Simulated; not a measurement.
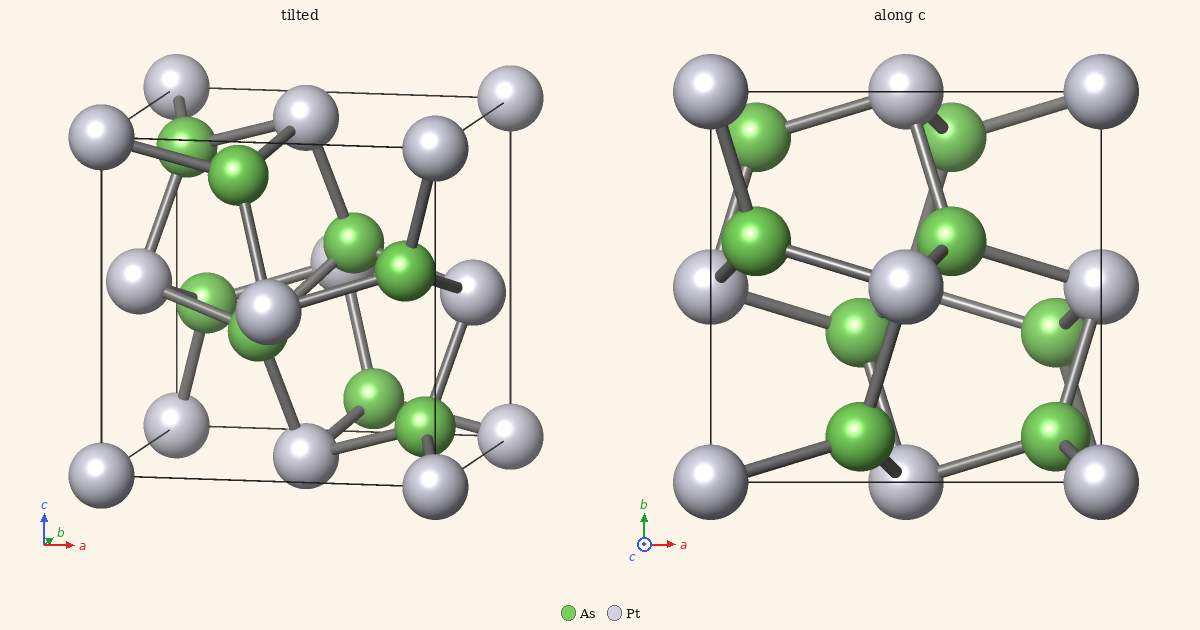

Crystal structure, ball-and-stick style, seen slightly off an axis and along the c axis. One conventional unit cell is framed, with atoms on its boundary repeated.

Cell: a = 5.943 Å, b = 5.943 Å, c = 5.943 Å, α = 90.00°, β = 90.00°, γ = 90.00°.

> What ratio of elements does the structure have?

As$_{2}$Pt. The cell holds 8 As, 4 Pt, counting shared atoms by their share.

> Name the structure type.

Pyrite.

> What is the topology of the bonding, in broad terms?

The bonds build a three-dimensional framework.

Source of the structure: a structure as deposited in the Crystallography Open Database. Atoms and cell were optimised with DFT, LDA, plane waves, PAW.

The LDA relaxation behind this (12 atoms in its input) needed 18 s on 4 threads of Arm Neoverse V2, with a peak memory of 0.89 GiB. The host was shared, and the program was a development build.
